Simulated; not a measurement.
Given this structure:

```
In Ga P
1.0
     6.81305    0.00000    0.00000
     0.00000    4.01379    0.00000
    -2.27102    0.00000    6.58823
In Ga P
2 2 4
Direct
  0.00061 0.50000 0.50182
  0.50061 0.00000 0.50182
  0.50024 0.50000 0.00072
  0.00024 0.00000 0.00072
  0.61930 0.50000 0.35791
  0.12985 0.50000 0.88956
  0.11930 0.00000 0.35791
  0.62985 0.00000 0.88956
```

What crystal do these data define?

Formula: InGaP₂. The symmetry is that of Cm (No. 8), on a base-centred monoclinic lattice. One cell contains 2 In, 2 Ga, 4 P, 8 atoms in all. Each In atom has four P in a tetrahedral arrangement at 2.46 to 2.55 Å around it. The coordination shell of Ga holds four P in a tetrahedral arrangement at 2.35 to 2.42 Å. P takes two kinds of site: 2a with three In and one Ga in a tetrahedral arrangement (2.46 to 2.49 Å to In, 2.35 Å to Ga); 2a with three Ga and one In in a distorted tetrahedral arrangement (2.39 to 2.42 Å to Ga, 2.55 Å to In). The bonds build a three-dimensional framework.

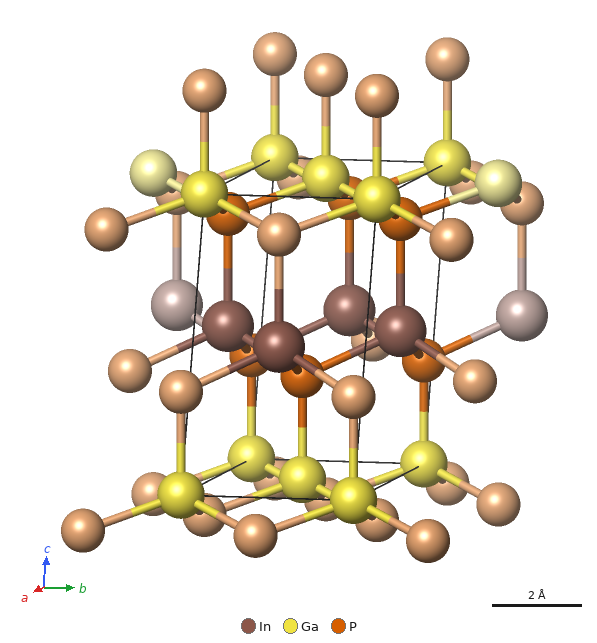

A ball-and-stick picture of a crystal structure, seen slightly off an axis. The lines enclose the conventional unit cell; boundary atoms appear with their images. The bonded neighbours beyond the faces are included, in fainter colours.

Starting structure: a structure listed in the Materials Project. The cell was then strained or its atoms displaced on purpose. The program was used for an electronic-structure calculation on it.

Run time: the r2SCAN single point behind this (4 atoms in its input) took 84 s (wall time) on one thread of Intel Xeon 6975P-C (Granite Rapids), with a peak memory of 1.3 GiB. The command was `dft run input.yaml --threads 1 --pin off --max-ram 2560MiB --backend cpu --events-out ev --progress --plain --runs-dir out`. The host was shared, so the time is rough. The program was a development build.
